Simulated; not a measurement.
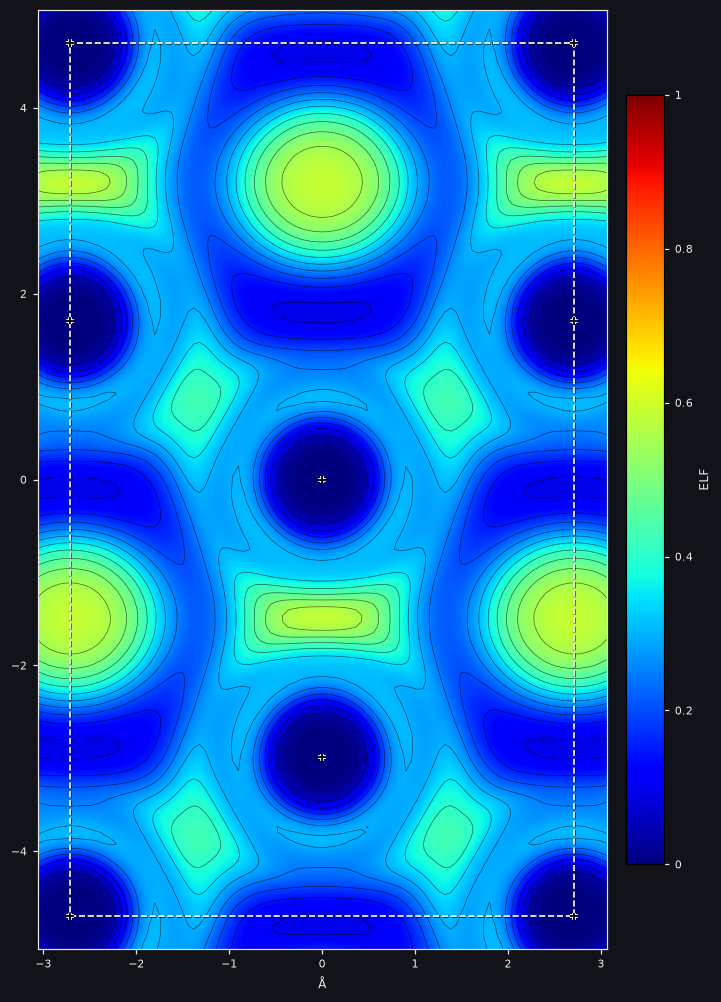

The electron localisation function on a plane through atoms (crosses mark nuclei in the plane).

Theory: DFT r2SCAN, scalar-relativistic, plane waves, PAW.

Candidates:
A. InGaP2, a = 4.01 Å, b = 4.01 Å, c = 19.76 Å, α = 90.00°, β = 90.00°, γ = 120.00°. Space group R3m; a cell that goes back to a database of computed crystals (as listed there, or changed since), not necessarily the ambient phase.
B. MnSn2, a = 6.65 Å, b = 6.65 Å, c = 5.42 Å, α = 90.00°, β = 90.00°, γ = 90.00°. Space group I4/mcm; not relaxed (largest force 0.3 eV/Å); spin-polarised.
C. MnIr, a = 5.23 Å, b = 5.23 Å, c = 5.23 Å, α = 90.00°, β = 90.00°, γ = 90.00°. Space group F-43m; started from the zinc blende_216 prototype, which need not be the ambient phase; computed without spin polarisation.

Q: Which system is this?

A: Candidate B: MnSn2 on the (11̄0) plane of the conventional cell, which holds Sn. Sn–Sn (2.99 Å): the ELF reaches about 0.60 near the midpoint. Sn–Sn (3.21 Å): the ELF is about 0.45 at the midpoint.

Wall-clock times, where recorded: r2SCAN cell relaxation (2 atoms), 82 s on one thread of Arm Neoverse V2; r2SCAN single point (6 atoms), 7 min on one thread of Arm Neoverse V1. The times give a sense of scale, and aren't a controlled comparison. The hosts were shared, and the program was a development build.
